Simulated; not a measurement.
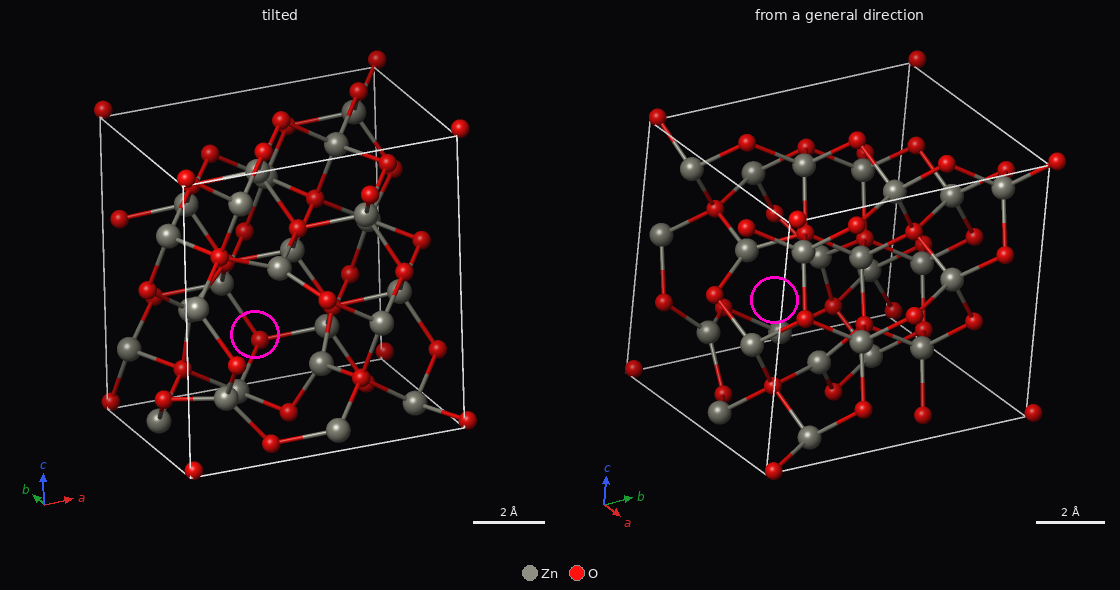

We look at a ball-and-stick model of the crystal slightly off an axis and from a general direction. The lines enclose the supercell; boundary atoms appear with their images. The host is ZnO, in a cell of 48 sites, and the cell carries a charge of +2. A ring marks the defect's site.

**What kind of defect was put in?**

An oxygen vacancy. Around the empty site lie four Zn at about 2.5 Å.

The atoms were relaxed in the host's cell with DFT PBE, scalar-relativistic, plane waves, PAW.

Timing: the PBE relaxation behind this needed 56 s of wall time on 4 threads of Intel Xeon at 2.5 GHz (Skylake/Cascade Lake). Shared machine; development build.
